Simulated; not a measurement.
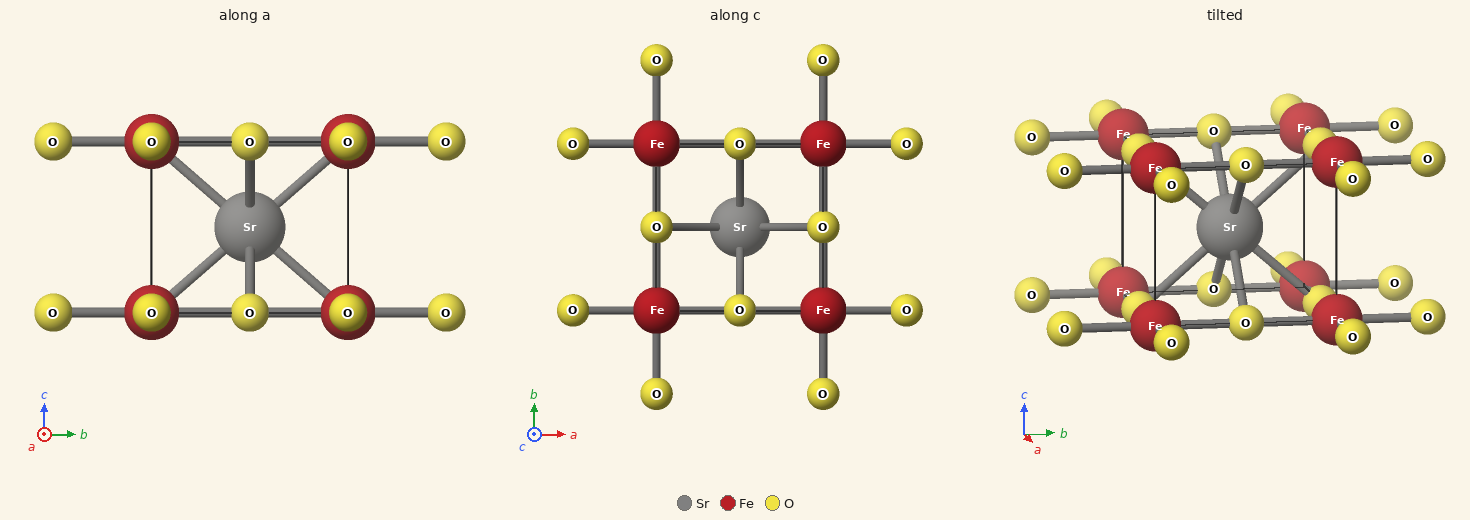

Structure drawing (ball-and-stick), viewed along the a axis, along the c axis and slightly off an axis. The edges of the conventional unit cell are marked. A few atoms beyond the faces are included.

Cell constants: a = 4.02 Å, b = 4.02 Å, c = 3.50 Å, α = 90.00°, β = 90.00°, γ = 90.00°.

The composition is SrFeO2.

### Which of the 230 space groups is it?

P4/mmm (No. 123), with Sr on 1d, Fe on 1a and O on 2f.

### Which atoms are bonded to Sr?

Eight O in a distorted cubic arrangement at about 2.7 Å.

### Does the bonding give isolated units, chains, sheets or a framework?

With all bonds counted the structure is a three-dimensional framework. Leaving out the bonds to Sr, what remains is FeO2 layers parallel to (001).

Note that this is a structure as deposited in the Crystallography Open Database, scaled to 102.2 % of the listed volume, and that it hasn't been relaxed. It went into a calculation with the program.

The run behind this (8 atoms in its input) took 2.5 min of wall time on one thread (processor not recorded). The program was a development build.
